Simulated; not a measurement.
**EuNbO₃: density, localisation and related maps**

```yaml
crystal:
  lattice:
    - [-4.00839, 4.00839, 4.00839]
    - [4.00839, -4.00839, 4.00839]
    - [4.00839, 4.00839, -4.00839]
  atoms:
    - { symbol: Eu, position: [0.50000, 0.50000, 0.50000] }
    - { symbol: Eu, position: [0.00000, 0.00000, 0.50000] }
    - { symbol: Eu, position: [0.00000, 0.50000, 0.00000] }
    - { symbol: Eu, position: [0.50000, 0.00000, 0.00000] }
    - { symbol: Nb, position: [0.50000, 0.50000, 0.00000] }
    - { symbol: Nb, position: [0.00000, 0.00000, 0.00000] }
    - { symbol: Nb, position: [0.00000, 0.50000, 0.50000] }
    - { symbol: Nb, position: [0.50000, 0.00000, 0.50000] }
    - { symbol: O, position: [0.50000, 0.75000, 0.25000] }
    - { symbol: O, position: [0.00000, 0.25000, 0.25000] }
    - { symbol: O, position: [0.00000, 0.75000, 0.75000] }
    - { symbol: O, position: [0.50000, 0.25000, 0.75000] }
    - { symbol: O, position: [0.25000, 0.00000, 0.25000] }
    - { symbol: O, position: [0.75000, 0.50000, 0.25000] }
    - { symbol: O, position: [0.75000, 0.00000, 0.75000] }
    - { symbol: O, position: [0.25000, 0.50000, 0.75000] }
    - { symbol: O, position: [0.25000, 0.25000, 0.00000] }
    - { symbol: O, position: [0.75000, 0.75000, 0.00000] }
    - { symbol: O, position: [0.75000, 0.25000, 0.50000] }
    - { symbol: O, position: [0.25000, 0.75000, 0.50000] }
```

Space group Pm-3m; no Hubbard U on the f states and no spin–orbit coupling; spin-polarised.

All numbers below come from DFT PBEsol, scalar-relativistic, plane waves, PAW.

In a PAW calculation such maps are meaningful between the atoms, not at the nuclei.

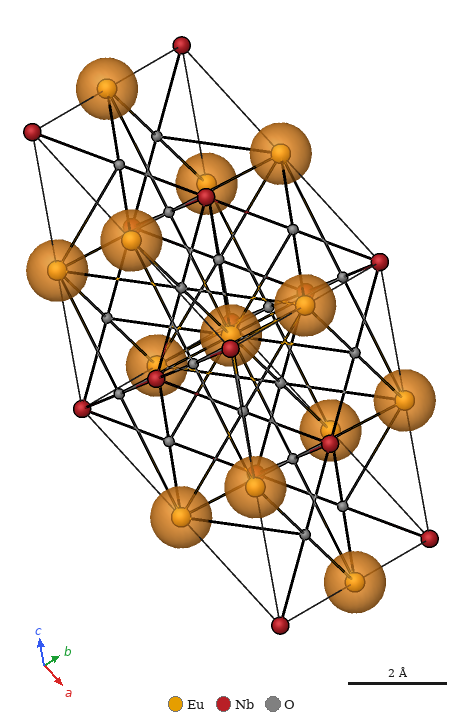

Figure 1. Isosurface of the magnetisation density (up minus down) at +1.5 e/Å³ (orange), seen slightly off an axis. Sticks mark near contacts.

### Describe the spin distribution.

The largest spin moments sit on Eu: +6.8 μB (×4) in one cell of 20 atoms: parallel moments (a ferromagnetic arrangement) in this solution. The cell of the calculation (20 atoms) carries 27.9 μB of net spin moment.

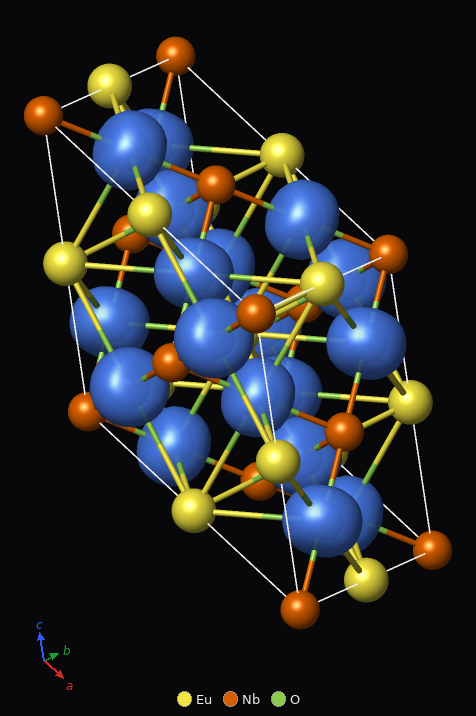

Figure 2. Isosurface of the electron localisation function at 0.75 (blue), seen slightly off an axis. Core shells and regions of very low density are left out. Sticks mark near contacts.

### Describe the localisation domains.

The ELF exceeds this value in twelve regions wrapped around O (the valence shell of each), counted in one cell of 20 atoms. Regions shared between cells count once.


Nb–O (2.00 Å): the ELF peaks at about 0.80 in the valence shell of O, 0.6 Å from its nucleus, and drops to about 0.20 between the two atoms: no localised pair shows between them. Eu–O (2.83 Å): the ELF is about 0.05 at the midpoint: no shared electron pair shows on this line.

### Does the calculation give a band gap?

It has no gap at the Fermi level in this calculation; for some compounds with open d or f shells that is a failure of the functional, or of the magnetic order tried, and not a property.

Time and hardware: the PBEsol single point behind this (20 atoms in its input) took 13 s on 8 threads of Arm Neoverse V1, with a peak memory of 1.6 GiB. Launch command: `dft run input.yaml --threads 8 --pin off --max-ram 14336MiB --backend cpu --events-out ev --progress --plain --runs-dir out`. The host was shared with other jobs. The program was a development build.
